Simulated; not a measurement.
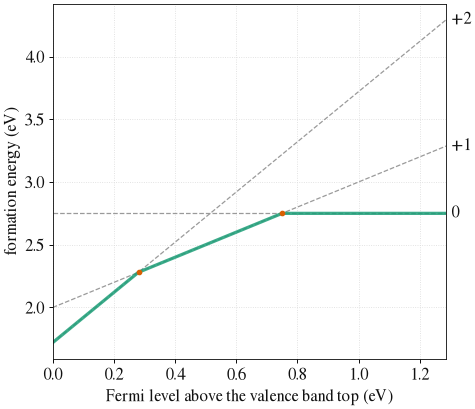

Computed with an electronic-structure code: charge states of a point defect in a periodic supercell, each relaxed, energies over the elements' standard states with the Fermi level at the host's valence band top, point-charge and potential alignment terms added, no band filling term, levels over that top; plane waves with PAW datasets; energies extrapolated to zero smearing. Level: PBE, allowed.

host atoms in supercell 36; wave cutoff 420 eV; k mesh 2×2×2; occupations Gaussian; smearing width 0.01 eV; k shift (0.5, 0.5, 0.5) (mesh steps); start displacement 0.05 Å; defect kind substitution; removed element Ga; added element Sb; defect place (0.6667, 0.3333, 0.5) (fraction of the host cell vector); host gap 1.287 eV; static dielectric xx yy zz (12.17, 12.17, 12.96).

Cell as given: a = 3.881 Å, b = 3.881 Å, c = 6.394 Å, α = 90.00°, β = 90.00°, γ = 120.00°; 4 atoms.

Figure. Formation energy of each charge state against the Fermi level for substitution (removed Ga, added Sb) in GaP. The thick line follows the lowest charge state; the axis spans the host's computed gap.

The stable charge changes at 0.28 eV (+2/+1) and 0.75 eV (+1/0) above the valence band top. The lowest state is +2 at the valence band top, +1 at mid-gap and 0 at the conduction band bottom, 1.29 eV higher. With the Fermi level at mid-gap the formation energy is 2.6 eV against the elements' standard states.

Keep in mind: a crossing between the sampled k points may be missed; charged cell in a neutralising background; coarse k mesh; fractional moment from partly filled bands; narrow smearing for a metal; random start near the defect, other minima possible; small supercell.

Wall times with 36 atoms in the input: PBE single point, 12 s on 4 threads of Arm Neoverse V1; PBE relaxation (3 runs), 2.2 to 6.4 min each on 4 threads of Arm Neoverse V2. Launch command: `dft run input.yaml --threads 4 --pin off --max-ram 10240MiB --backend cpu --events-out ev --progress --plain --runs-dir out`. The times give a sense of scale, and aren't a controlled comparison. The machines were shared with other jobs. The program was a development build.
